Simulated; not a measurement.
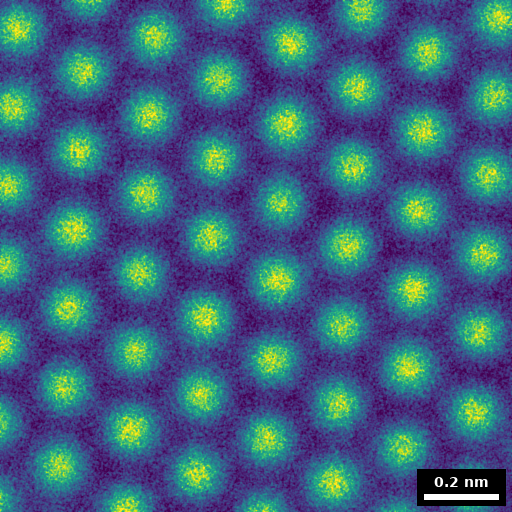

An image along [111] of one of the structures below (computed or model cells, partly hypothetical, each in its standard cell). Simulated as the projected potential of neutral atoms (B = 0.8 Å²) blurred by a 1.00 Å probe, the thin-sample limit of integrated differential phase contrast. Shot noise and the speckle of an amorphous layer were added.

A. Ce
Space group Fm-3m (No. 225). a = 4.678 Å, b = 4.678 Å, c = 4.678 Å, α = 90.00°, β = 90.00°, γ = 90.00°
```json
{"atom": "Ce", "site": "4a", "symmetry": "m-3m", "x": "0.0000", "y": "0.0000", "z": "0.0000"}
```

B. La
Space group P6_3/mmc (No. 194). a = 3.839 Å, b = 3.839 Å, c = 6.161 Å, α = 90.00°, β = 90.00°, γ = 120.00°
```json
{"atom": "La", "site": "2c", "symmetry": "-6m2", "x": "0.3333", "y": "0.6667", "z": "0.2500"}
```

C. Ag
Space group Im-3m (No. 229). a = 3.341 Å, b = 3.341 Å, c = 3.341 Å, α = 90.00°, β = 90.00°, γ = 90.00°
| atom | site | symmetry | x | y | z |
| --- | --- | --- | --- | --- | --- |
| Ag | 2a | m-3m | 0.0000 | 0.0000 | 0.0000 |

D. Ag
Space group Pm-3m (No. 221). a = 2.647 Å, b = 2.647 Å, c = 2.647 Å, α = 90.00°, β = 90.00°, γ = 90.00°
| atom | site | symmetry | x | y | z |
| --- | --- | --- | --- | --- | --- |
| Ag | 1a | m-3m | 0.0000 | 0.0000 | 0.0000 |

Q: Which of them gives this image?

D, Ag. Along [111] the projected cells are A 1.91 × 1.91 Å, 120°; B 3.26 × 3.70 Å, 116°; C 2.73 × 2.73 Å, 120°; D 2.16 × 2.16 Å, 120°. The image repeats as D does.

Structure D: the geometry given to an electronic-structure calculation, possibly off equilibrium; the starting structure was generated, so it need not be a known form of this composition.

Time and hardware: 4 timed runs behind this took 1.2 to 7.6 s of wall time each, on 2 to 4 threads (processor not recorded). The program was a development build.
